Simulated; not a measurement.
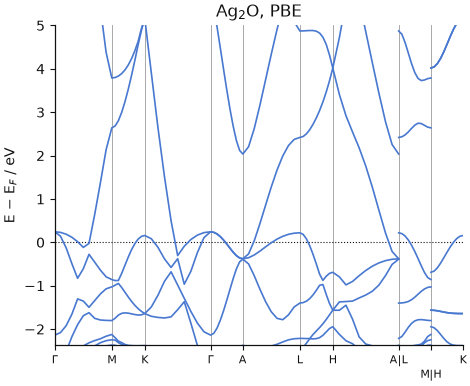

Band structure of Ag₂O, space group P-3m1, 3 atoms in the cell. Level of theory: DFT, PBE, plane waves, PAW, no spin polarisation, 12×12×6 k mesh, Fermi-Dirac smearing of 0.02 eV. Energies are counted from the Fermi level.

A metal: 2 bands cross the Fermi level along this path. The last band that the electron count would fill rises to 0.24 eV above the Fermi level at Γ, leaving holes there, and the next band dips to 0.38 eV below it at A, holding electrons: an overlap of 0.62 eV. Bands cross the Fermi level on every line of the path. At A the nearest levels lie 0.38 eV below and 2.04 eV above the Fermi level.

The PBE band structure behind this (3 atoms in its input) took 3.3 s of wall time on 2 threads (processor not recorded). The program was a development build.
